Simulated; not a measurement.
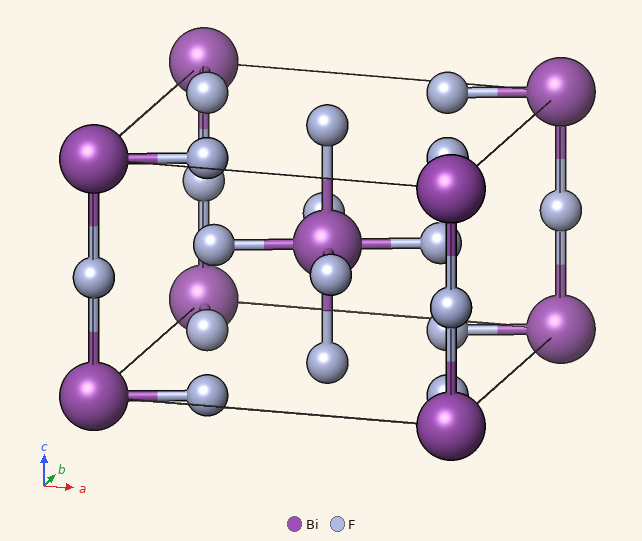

This ball-and-stick model is shown slightly off an axis. The lines enclose the conventional unit cell; boundary atoms appear with their images. Cell: a = 6.48 Å, b = 6.48 Å, c = 4.28 Å, α = 90.00°, β = 90.00°, γ = 90.00°.

Provenance: a structure as deposited in the Crystallography Open Database. Earlier steps of the study may have refined or changed the cell and positions. A calculation with the program used it as input.

Q: What structure is drawn here?

A: The formula is BiF5. Its lattice is body-centred tetragonal, its space group I4/m (No. 87). There are 12 atoms in the cell: 2 Bi, 10 F. Bi bonds to six F in a distorted octahedral arrangement at about 2.0 to 2.1 Å. F takes two kinds of site: 8h with one Bi at about 2.0 Å; 2b with two Bi in a linear arrangement at about 2.1 Å. The bonds build BiF5 chains along [001].

Computational set-up: DFT r2SCAN, scalar-relativistic, plane waves, PAW, a plane-wave cutoff of 500 eV, k-points about 0.29 Å⁻¹ apart, Gaussian smearing of 0.02 eV, no spin polarisation.

Q: Is the electronic structure metallic or gapped?

A: A semiconductor at this level, with a gap of 2.83 eV, indirect.

Q: How are the electrons shared out in a Bader analysis?

A: Bi +3.01 e; F -0.70 to -0.58 e.

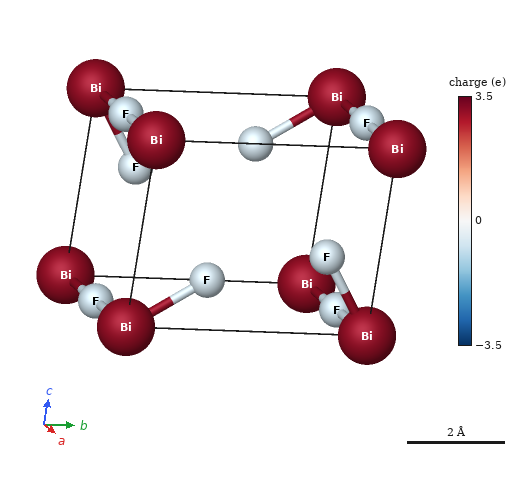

The atoms coloured by those charges. The run's cell of 6 atoms is drawn in a reduced setting, so axes and origin can differ from the first picture.

Q: Is this the optimised geometry for these settings?

A: Yes. All forces vanish to within 0.01 eV/Å. The pressure is 0.0 GPa, close to zero.
